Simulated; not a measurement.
System: diamond-type Ge, space group Fd-3m, 2 atoms in the primitive cell. The cell is scaled uniformly. PBEsol, built-in PAW, no spin polarisation, no spin-orbit coupling, 8×8×8 k mesh, 420 eV cutoff, Fermi-Dirac smearing of 0.05 eV.

At 22.64 Å³/atom the lowest conduction levels at the points plotted lie −0.02 eV (Γ), 0.12 eV (L), 0.66 eV (X) and 1.07 eV (K) above the valence top at Γ.

Question: How does each level move from 21.28 Å³/atom to 24.00 Å³/atom?

Answer: Γ falls by 1.09 eV, L falls by 0.36 eV, X rises by 0.16 eV and K rises by 0.07 eV. Straight lines against ln V have slopes of −9.1 eV at Γ, −3.0 eV at L, +1.3 eV at X and +0.7 eV at K. Going by straight lines between the points, the lowest is the one at L up to about 22.14 Å³/atom and the one at Γ beyond. With the valence top at Γ, the lowest of these transitions turns from indirect to direct near 22.14 Å³/atom.

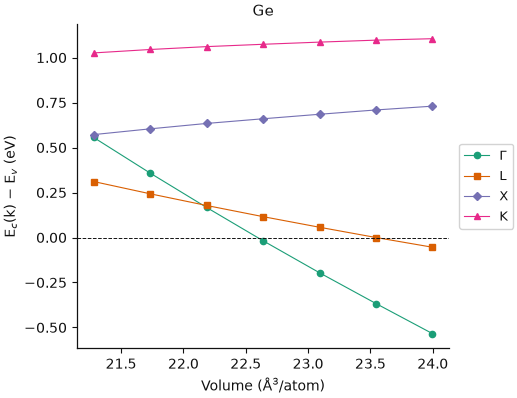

Lowest conduction level at each named k point, counted from the valence-band top at Γ. A negative value at Γ means that the s-like level, then filled, lies under the p-like triplet: the bands are inverted and there is no gap.

| volume | Γ (eV) | L (eV) | X (eV) | K (eV) | pressure (GPa) |
| --- | --- | --- | --- | --- | --- |
| 21.28 Å³/atom | 0.56 | 0.31 | 0.57 | 1.03 | 5.6 |
| 21.73 Å³/atom | 0.36 | 0.24 | 0.60 | 1.04 | 3.8 |
| 22.19 Å³/atom | 0.17 | 0.18 | 0.63 | 1.06 | 2.1 |
| 22.64 Å³/atom | −0.02 | 0.12 | 0.66 | 1.07 | 0.6 |
| 23.09 Å³/atom | −0.20 | 0.06 | 0.68 | 1.09 | −0.7 |
| 23.54 Å³/atom | −0.37 | 0.00 | 0.71 | 1.10 | −1.8 |
| 24.00 Å³/atom | −0.53 | −0.05 | 0.73 | 1.10 | −2.9 |

Spin-orbit coupling is left out, which matters for Ge. The PAW data sets were made with another functional. Measured Ge has an indirect gap, with the conduction bottom at L. LDA, GGA and most meta-GGA functionals understate gaps. Measured Ge has a positive gap at its own volume; this functional understates it.

Wall time of the runs with 2 atoms in the input: PBEsol single point (6 runs), 1.6 to 3.2 s each on one thread of Intel Xeon at 2.3 GHz; PBEsol band structure, 5.9 s on 2 threads of Intel Xeon at 2.5 GHz (Skylake/Cascade Lake). Launch command of the longest: `dft run input.yaml --threads 2 --pin off --max-ram 5632MiB --backend cpu --events-out ev --progress --plain --runs-dir out`. The times give a sense of scale, and aren't a controlled comparison. The hosts were shared, so the times are rough. The program was a development build.
